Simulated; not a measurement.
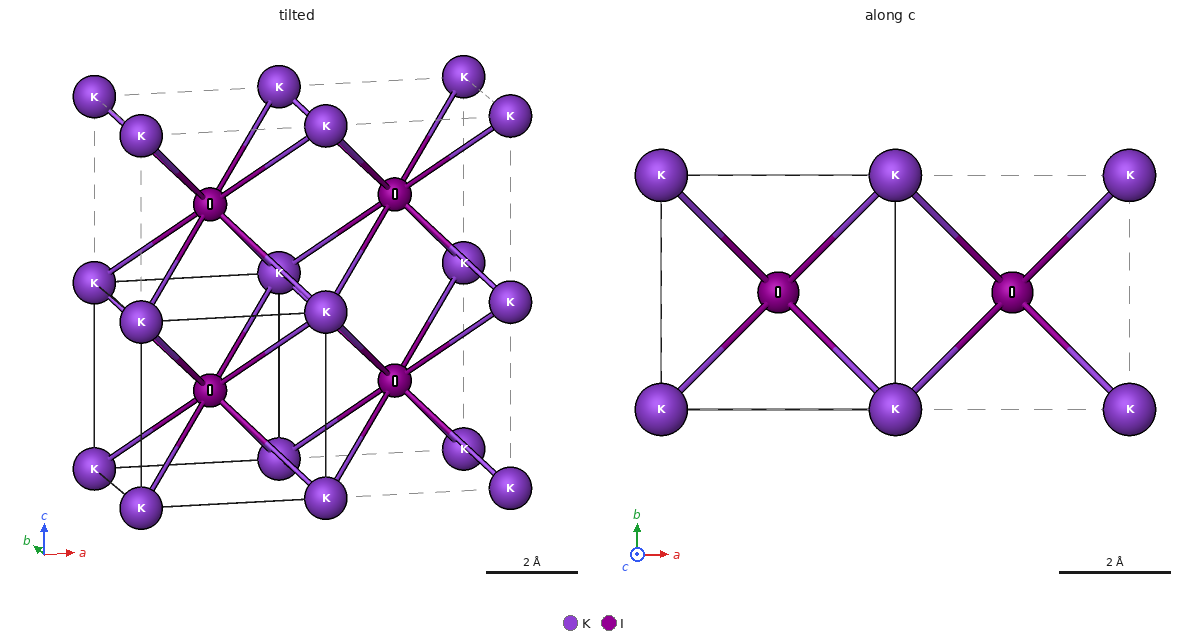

Shown here is a ball-and-stick view of the crystal, taken slightly off an axis and along the c axis. A block of 2×1×2 cells is shown, with one simulation cell in solid outline.

The calculation's input:
```yaml
crystal:
  lattice:
    - [4.2293618534, 0.0, 0.0]
    - [0.0, 4.2293618534, 0.0]
    - [0.0, 0.0, 4.2293618534]
  atoms:
    - { symbol: K, position: [0.0, 0.0, 0.0] }
    - { symbol: I, position: [0.5, 0.5, 0.5] }
kpoints:
  mp_grid: { grid: [6, 6, 6] }
hamiltonian:
  xc: pbesol
scf:
  occupations: { method: fixed }
phonons:
  method: dfpt
  dielectric: true
  qpoints: [[0, 0, 0]]
  rigid_motions: translations
```
Run as:
```sh
dft run input.yaml --threads 2 --pin off --max-ram 2211MiB --backend cpu --events-out ev --progress --plain --runs-dir out
```

Calculation details: unnamed code, DFT, PBEsol, plane waves, PAW; a cutoff energy of 420 eV, the zone sampled with 6×6×6 points, no spin polarisation.

Predict the gap.

Answer. An insulator at this level, with a gap of 3.29 eV, indirect; the smallest direct gap is 3.68 eV.

What is the optical dielectric constant?

Answer. ε∞ averages 3.4.

The structure comes from a structure listed in the Materials Project. Earlier steps of the study may have refined or changed the cell and positions. The program was used for an electronic-structure calculation on it.

The PBEsol phonon run behind this took 10 s (wall time) on 2 threads of AMD EPYC 9R45 (Zen 5), with a peak memory of 0.6 GiB. The host was shared with other jobs. The program was a development build.
